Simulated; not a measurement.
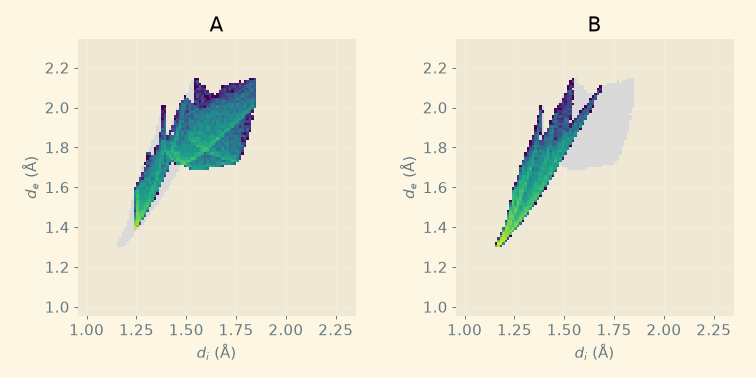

Fingerprint plots of the Hirshfeld surface computed for one P₂ unit (covalently bonded non-metal atoms) in P$_{2}$W in space group C2/m, each panel colouring one kind of contact over the whole plot in grey. The kinds are P···P, P···W, in shuffled order.

The surface is where the fragment's share of the procrystal density (the sum of the densities of spherically averaged neutral Hartree-Fock atoms) equals one half. d_i and d_e are the distances from the surface to the nearest nucleus inside and outside. From Rb on the atoms have core potentials, so only their outer electrons count.

The cell is taken from the input geometry of an electronic-structure calculation (not necessarily at equilibrium).

```cif
data_structure
_symmetry_space_group_name_H-M 'C2/m'
_symmetry_Int_Tables_number 12
_cell_length_a 8.5000
_cell_length_b 3.1680
_cell_length_c 7.4660
_cell_angle_alpha 90.000
_cell_angle_beta 119.367
_cell_angle_gamma 90.000
_cell_volume 175.21
loop_
_atom_site_label
_atom_site_type_symbol
_atom_site_symmetry_multiplicity
_atom_site_Wyckoff_symbol
_atom_site_fract_x
_atom_site_fract_y
_atom_site_fract_z
_atom_site_occupancy
P1 P 4 i 0.63800 0.50000 0.02410 1
P2 P 4 i 0.09880 0.50000 0.39680 1
W1 W 4 i 0.84180 0.00000 0.29350 1
```

> Which panel shows which contact, and what share of the surface does each take?

A: P···P, 53 % of the area, smallest d_i + d_e about 2.6 Å. B: P···W, 47 % of the area, smallest d_i + d_e about 2.5 Å.

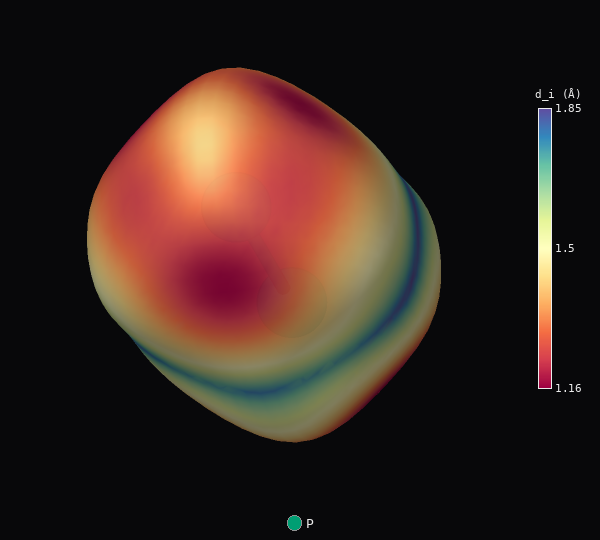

Hirshfeld surface computed for one P₂ unit (covalently bonded non-metal atoms) in P$_{2}$W in space group C2/m, coloured by d_i.

Time and hardware: the run behind this (6 atoms in its input) needed 7 s on 2 threads (processor not recorded). The program was a development build.
